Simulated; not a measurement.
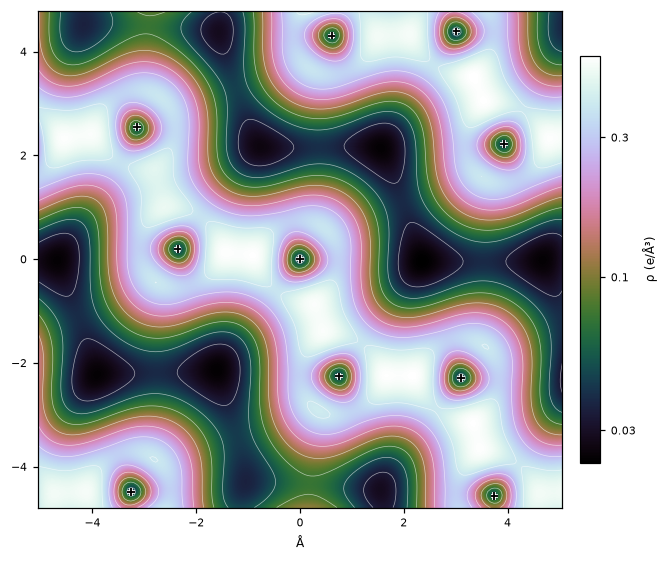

The valence pseudo-density on a plane through atoms (crosses mark nuclei in the plane).

Computed with DFT PBEsol, scalar-relativistic, plane waves, PAW.

Candidates:
A. Si (cell charge −1, with a compensating background) (cell with a defect), a = 9.41 Å, b = 9.41 Å, c = 9.41 Å, α = 109.47°, β = 109.47°, γ = 109.47°. The program warned that a starting moment wasn't kept; spin-polarised, but the moments vanished.
B. Si₇BiO₁₆ (cell charge −1, with a compensating background) (cell with a defect), a = 7.05 Å, b = 7.05 Å, c = 7.34 Å, α = 90.00°, β = 90.00°, γ = 90.00°. 
C. Ga₁₆As₁₅ (cell charge +3, with a compensating background) (cell with a defect), a = 9.80 Å, b = 9.80 Å, c = 9.80 Å, α = 109.47°, β = 109.47°, γ = 109.47°. The program warned that a starting moment wasn't kept; spin-polarised, but the moments vanished.

**Which candidate gave the map?**

Candidate A: Si on the (100) plane of the calculation cell, which holds Si. Si–Si (2.37 Å): ρ is about 0.56 e/Å³ halfway. Si–Si (2.41 Å): the density is about 0.51 e/Å³ at the midpoint.

Run times: 3 timed runs behind this (PBEsol relaxation; inputs of 24 to 31 atoms) took 9.6 s to 8.9 min of wall time each, on 8 threads of Arm Neoverse V2. Launch command: `dft run input.yaml --threads 8 --pin off --max-ram 16384MiB --backend cpu --events-out ev --progress --plain --runs-dir out`. The hosts were shared, so the times are rough. The program was a development build.
